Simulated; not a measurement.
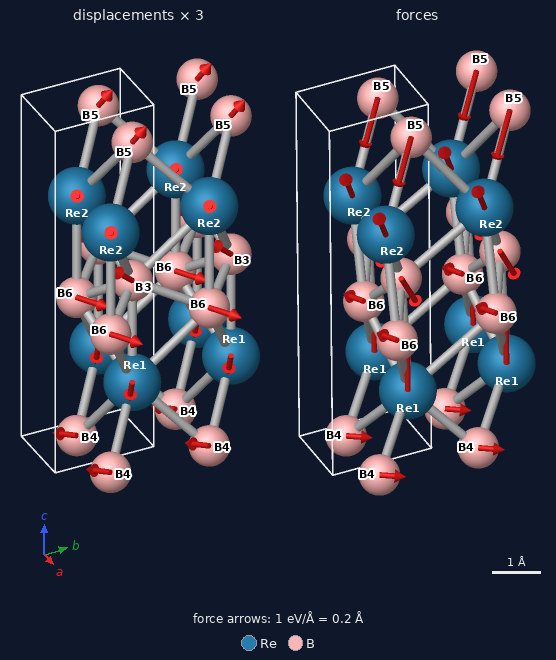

Left: crystalline ReB2 (built on the ReB2-type type), with red arrows for the displacements applied to it (without the part that the change of the cell carries along). Right: the displaced structure with the computed forces. Besides, the cell is strained by +2.0 % along [3 0 −1], +0.2 % roughly along [1 3 0], −1.7 % roughly along [3 1 1] (volume +0.4 %). The picture is a ball-and-stick view of the cell of the calculation, repeated 2 × 2 × 1 with one cell outlined, seen slightly off an axis.

Level of theory: DFT PBE, scalar-relativistic, plane waves, PAW. (plane-wave cutoff 420 eV; k-point mesh 12 × 12 × 4; occupations gaussian; smearing width 0.05 eV; no spin polarisation)

> Describe the distortion and the response.

Atoms are displaced by up to 0.29 Å (root mean square over those that move 0.23 Å) relative to the cell: B6 0.29 Å along [3 2 0], Re1 0.24 Å along [−2 0 −1]. No relaxation follows. Energy change: +564 meV per atom. Pressure: 0.0 GPa before, 22.0 GPa after. The principal stresses (compression positive) are 46.5 GPa along [1 −1 1], 14.0 GPa in a general direction near [1 2 0], 5.6 GPa roughly along [3 0 −1]. The largest force is 7.5 eV/Å, on Re1, along [1 0 1]. The forces mostly point back along the displacements (cosine −0.83). Near-neighbour distances before and after: B–B 1.825 → 1.598 to 2.231 Å, B–Re 2.264 → 1.881 to 2.547 Å, B–Re 2.232 → 1.940 to 2.574 Å. The space group (tolerance 0.01 Å) goes from P6_3/mmc (No. 194) to P1 (No. 1).

Wall-clock times with 6 atoms in the input: PBE cell relaxation, 7.2 s; PBE single point, 7.3 s. They ran on 4 threads of Arm Neoverse V2. Launch command: `dft run input.yaml --threads 4 --pin off --max-ram 7168MiB --backend cpu --events-out ev --progress --plain --runs-dir out`. This isn't a like-for-like benchmark. The hosts were shared, so the times are rough. The program was a development build.
